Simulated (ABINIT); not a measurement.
**G0W0 calculation of AlN (part 1 of 3)**

AlN (4 atoms in the cell), computed with Kohn-Sham DFT of a periodic cell, PBE, PseudoDojo NC SR PBE v0.5 stringent, G0W0 (ABINIT 10.8.3).

The structure derives from an entry of the Crystallography Open Database. The run did not end well.

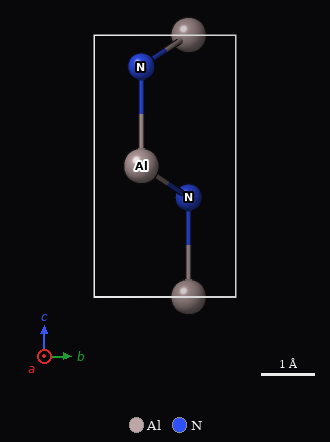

The structure as given in the input (ball-and-stick view of the cell of the calculation, along the a axis). Near neighbours in the crystal (not all of them lie inside the picture): Al has 4 N at 1.89 Å; N has 4 Al at 1.89 Å.

## Input file
```
ndtset 4

pp_dirpath "./"
pseudos "Al.upf, N.upf"

acell 3.113 3.113 4.981 Angstrom
rprim
     1.0000000000     0.0000000000     0.0000000000
    -0.5000000000     0.8660254038     0.0000000000
     0.0000000000     0.0000000000     1.0000000000
ntypat 2
znucl 13 7
natom 4
typat 1 1 2 2
xred
            2/3            1/3            1/2
            1/3            2/3            0.0
            2/3            1/3   0.8800000000
            1/3            2/3   0.3800000000

ecut 36.0

kptopt 1
ngkpt 6 6 4
nshiftk 1
shiftk 0.0 0.0 0.0
istwfk *1

ixc 11

occopt 1

nstep 80
diemac 6.0

iomode 3
prteig 0
prtebands 0

nband1 8
tolvrs1 1.0e-12
prtden1 1
prtwf1 0

iscf2 -2
getden2 1
nband2 224
nbdbuf2 20
tolwfr2 1.0e-12
nstep2 120
prtden2 0

optdriver3 3
getwfk3 2
nband3 204
ecuteps3 11.5
ecutwfn3 23.0
inclvkb3 2
gwcalctyp3 2
nfreqim3 6
nfreqre3 10
freqremax3 30.0 eV

optdriver4 4
getwfk4 2
nband4 204
ecuteps4 11.5
ecutsigx4 36.0
ecutwfn4 36.0
symsigma4 1
getscr4 3
gwcalctyp4 2
gw_qprange4 0
```

Run on 4 threads of Arm Neoverse V2, 24 GiB of memory available, shared host.

Launch command:
```bash
mpirun --bind-to none -np 4 abinit run.abi > log 2>&1
```

## The program's output
```
.Version 10.8.3 of ABINIT
 DATASET    1 : space group P6_3 m c (#186); Bravais hP (primitive hexag.)
================================================================================
 Values of the parameters that define the memory need for DATASET  1.
     intxc =       0    ionmov =       0      iscf =       7    lmnmax =       6
     lnmax =       6     mgfft =      54  mpssoang =       3    mqgrid =    3001
     natom =       4  nloc_mem =       1    nspden =       1   nspinor =       1
    nsppol =       1      nsym =      12    n1xccc =    2501    ntypat =       2
    occopt =       1   xclevel =       2
       mpw =        2934          nfft =       55296          nkpt =          21
================================================================================
================================================================================

 DATASET    2 : space group P6_3 m c (#186); Bravais hP (primitive hexag.)
================================================================================
 Values of the parameters that define the memory need for DATASET  2.
     intxc =       0    ionmov =       0      iscf =      -2    lmnmax =       6
     lnmax =       6     mgfft =      54  mpssoang =       3    mqgrid =    3001
     natom =       4  nloc_mem =       1    nspden =       1   nspinor =       1
    nsppol =       1      nsym =      12    n1xccc =    2501    ntypat =       2
    occopt =       1   xclevel =       2
       mpw =        2934          nfft =       55296          nkpt =          21
================================================================================
================================================================================

 DATASET    3 : space group P6_3 m c (#186); Bravais hP (primitive hexag.)
================================================================================
 Values of the parameters that define the memory need for DATASET  3.
     intxc =       0    ionmov =       0      iscf =       7    lmnmax =       6
     lnmax =       6     mgfft =      45  mpssoang =       3    mqgrid =    3001
     natom =       4  nloc_mem =       1    nspden =       1   nspinor =       1
    nsppol =       1      nsym =      12    n1xccc =    2501    ntypat =       2
    occopt =       1   xclevel =       2
       mpw =        1508          nfft =       32805          nkpt =          21
================================================================================
================================================================================

 DATASET    4 : space group P6_3 m c (#186); Bravais hP (primitive hexag.)
================================================================================
 Values of the parameters that define the memory need for DATASET  4.
     intxc =       0    ionmov =       0      iscf =       7    lmnmax =       6
     lnmax =       6     mgfft =      54  mpssoang =       3    mqgrid =    3001
     natom =       4  nloc_mem =       1    nspden =       1   nspinor =       1
    nsppol =       1      nsym =      12    n1xccc =    2501    ntypat =       2
    occopt =       1   xclevel =       2
       mpw =        2934          nfft =       55296          nkpt =          21
================================================================================
================================================================================

--------------------------------------------------------------------------------
------------- Echo of variables that govern the present computation ------------
--------------------------------------------------------------------------------
 -outvars: echo values of preprocessed input variables --------
            acell      5.8827174300E+00  5.8827174300E+00  9.4127258331E+00 Bohr
              amu      2.69815390E+01  1.40067400E+01
           diemac      6.00000000E+00
             ecut1     3.60000000E+01 Hartree
             ecut2     3.60000000E+01 Hartree
             ecut3     2.30000000E+01 Hartree
             ecut4     3.60000000E+01 Hartree
          ecuteps1     0.00000000E+00 Hartree
          ecuteps2     0.00000000E+00 Hartree
          ecuteps3     1.15000000E+01 Hartree
          ecuteps4     1.15000000E+01 Hartree
         ecutsigx1     0.00000000E+00 Hartree
         ecutsigx2     0.00000000E+00 Hartree
         ecutsigx3     0.00000000E+00 Hartree
         ecutsigx4     3.60000000E+01 Hartree
          ecutwfn1     0.00000000E+00 Hartree
          ecutwfn2     0.00000000E+00 Hartree
          ecutwfn3     2.30000000E+01 Hartree
          ecutwfn4     3.60000000E+01 Hartree
        freqremax1     0.00000000E+00 Hartree
        freqremax2     0.00000000E+00 Hartree
        freqremax3     1.10247967E+00 Hartree
        freqremax4     0.00000000E+00 Hartree
           getden1          0
           getden2          1
           getden3          0
           getden4          0
           getscr1          0
           getscr2          0
           getscr3          0
           getscr4          3
           getwfk1          0
           getwfk2          0
           getwfk3          2
           getwfk4          2
        gwcalctyp1          0
        gwcalctyp2          0
        gwcalctyp3          2
        gwcalctyp4          2
             iscf1          7
             iscf2         -2
             iscf3          7
             iscf4          7
              ixc          11
           jdtset        1    2    3    4
         kptrlatt        6    0    0      0    6    0      0    0    4
          kptrlen      3.52963046E+01
            natom           4
            nband1          8
            nband2        224
            nband3        204
            nband4        204
           nbdbuf1          0
           nbdbuf2         20
           nbdbuf3          0
           nbdbuf4          0
           ndtset           4
          nfreqim1         -1
          nfreqim2         -1
          nfreqim3          6
          nfreqim4         -1
          nfreqre1         -1
          nfreqre2         -1
          nfreqre3         10
          nfreqre4         -1
            ngfft1         32      32      54
            ngfft2         32      32      54
            ngfft3         27      27      45
            ngfft4         32      32      54
             nkpt          21
           npweps1          0
           npweps2          0
           npweps3        537
           npweps4        537
          npwsigx1          0
          npwsigx2          0
          npwsigx3          0
          npwsigx4       2863
            nstep1         80
            nstep2        120
            nstep3         80
            nstep4         80
             nsym          12
           ntypat           2
        optdriver1          0
        optdriver2          0
        optdriver3          3
        optdriver4          4
           prtden1          1
           prtden2          0
           prtden3          1
           prtden4          1
        prtebands           0
           prteig           0
            prtwf1          0
            prtwf2          1
            prtwf3          1
            prtwf4          1
            rprim      1.0000000000E+00  0.0000000000E+00  0.0000000000E+00
                      -5.0000000000E-01  8.6602540380E-01  0.0000000000E+00
                       0.0000000000E+00  0.0000000000E+00  1.0000000000E+00
          spgroup         186
           tolvrs1     1.00000000E-12
           tolvrs2     0.00000000E+00
           tolvrs3     0.00000000E+00
           tolvrs4     0.00000000E+00
           tolwfr1     0.00000000E+00
           tolwfr2     1.00000000E-12
           tolwfr3     0.00000000E+00
           tolwfr4     0.00000000E+00
            typat      1  1  2  2
           xangst      1.5565000000E+00  8.9864569401E-01  2.4905000000E+00
                      -4.1463783679E-17  1.7972913880E+00  0.0000000000E+00
                       1.5565000000E+00  8.9864569401E-01  4.3832800000E+00
                      -4.1463783679E-17  1.7972913880E+00  1.8927800000E+00
            xcart      2.9413587150E+00  1.6981942459E+00  4.7063629166E+00
                      -7.8355195297E-17  3.3963884918E+00  0.0000000000E+00
                       2.9413587150E+00  1.6981942459E+00  8.2831987332E+00
                      -7.8355195297E-17  3.3963884918E+00  3.5768358166E+00
             xred      6.6666666667E-01  3.3333333333E-01  5.0000000000E-01
                       3.3333333333E-01  6.6666666667E-01  0.0000000000E+00
                       6.6666666667E-01  3.3333333333E-01  8.8000000000E-01
                       3.3333333333E-01  6.6666666667E-01  3.8000000000E-01
            znucl       13.00000    7.00000

================================================================================

 chkinp: Checking input parameters for consistency, jdtset=   1.

 chkinp: Checking input parameters for consistency, jdtset=   2.

 chkinp: Checking input parameters for consistency, jdtset=   3.

 chkinp: Checking input parameters for consistency, jdtset=   4.

================================================================================
== DATASET  1 ==================================================================

--- !DatasetInfo
iteration_state: {dtset: 1, }
dimensions: {natom: 4, nkpt: 21, mband: 8, nsppol: 1, nspinor: 1, nspden: 1, mpw: 2934, }
cutoff_energies: {ecut:  36.0, pawecutdg:  -1.0, }
electrons: {nelect:   1.60000000E+01, charge:   0.00000000E+00, occopt:   1.00000000E+00, tsmear:   1.00000000E-02, }
meta: {optdriver: 0, ionmov: 0, optcell: 0, iscf: 7, paral_kgb: 0, }
...

 Exchange-correlation functional for the present dataset will be:
  GGA: Perdew-Burke-Ernzerhof functional - ixc=11
  J.P.Perdew, K.Burke, M.Ernzerhof, PRL 77, 3865 (1996)

 Real(R)+Recip(G) space primitive vectors, cartesian coordinates (Bohr,Bohr^-1):
 R(1)=  5.8827174  0.0000000  0.0000000  G(1)=  0.1699895  0.0981435  0.0000000
 R(2)= -2.9413587  5.0945827  0.0000000  G(2)=  0.0000000  0.1962869  0.0000000
 R(3)=  0.0000000  0.0000000  9.4127258  G(3)=  0.0000000  0.0000000  0.1062392
 Unit cell volume ucvol=  2.8209931E+02 bohr^3
 Angles (23,13,12)=  9.00000000E+01  9.00000000E+01  1.20000000E+02 degrees

 getcut: wavevector=  0.0000  0.0000  0.0000  ngfft=  32  32  54
         ecut(hartree)=     36.000   => boxcut(ratio)=   2.01398

--- Pseudopotential description ------------------------------------------------
- pspini: atom type   1  psp file is ./Al.upf
  13.00000   3.00000  171031                  znucl, zion, pspdat
12 -101130 2 -1 1876                          pspcod,pspxc,lmax,lloc,mmax
     nproj     2     2     2

- pspini: atom type   2  psp file is ./N.upf
   7.00000   5.00000  171031                  znucl, zion, pspdat
12 -101130 1 -1 1058                          pspcod,pspxc,lmax,lloc,mmax
     nproj     2     2     0

   2.97317893E+02                                ecore*ucvol(ha*bohr**3)
--------------------------------------------------------------------------------

================================================================================

--- !BeginCycle
iteration_state: {dtset: 1, }
solver: {iscf: 7, nstep: 80, nline: 4, wfoptalg: 0, }
tolerances: {tolvrs: 1.00E-12, }
...

     iter   Etot(hartree)      deltaE(h)  residm     vres2
 ETOT  1  -25.290173176120    -2.529E+01 2.076E-01 6.902E+02
 ETOT  2  -25.394688934258    -1.045E-01 1.880E-03 5.442E+02
 ETOT  3  -25.587098535912    -1.924E-01 2.006E-03 3.088E+00
 ETOT  4  -25.588087956112    -9.894E-04 1.147E-05 5.870E-03
 ETOT  5  -25.588089780863    -1.825E-06 3.273E-07 2.978E-04
 ETOT  6  -25.588089815063    -3.420E-08 2.617E-08 1.159E-05
 ETOT  7  -25.588089818331    -3.268E-09 6.122E-10 6.011E-07
 ETOT  8  -25.588089818498    -1.666E-10 7.436E-11 3.018E-09
 ETOT  9  -25.588089818499    -8.882E-13 9.046E-13 1.375E-10
 ETOT 10  -25.588089818499    -2.238E-13 1.109E-13 4.232E-12
 ETOT 11  -25.588089818499     9.237E-14 1.384E-15 1.284E-14

 At SCF step   11       vres2   =  1.28E-14 < tolvrs=  1.00E-12 =>converged.

 Cartesian components of stress tensor (hartree/bohr^3)
  sigma(1 1)= -8.13622533E-05  sigma(3 2)=  0.00000000E+00
  sigma(2 2)= -8.13622534E-05  sigma(3 1)=  0.00000000E+00
  sigma(3 3)= -1.36337939E-04  sigma(2 1)=  0.00000000E+00
```

Run time: the ABINIT run behind this (4 atoms in its input) was stopped at its time limit after 44 min of wall time on 4 MPI ranks of Arm Neoverse V2. The machine was shared, so the time is rough.
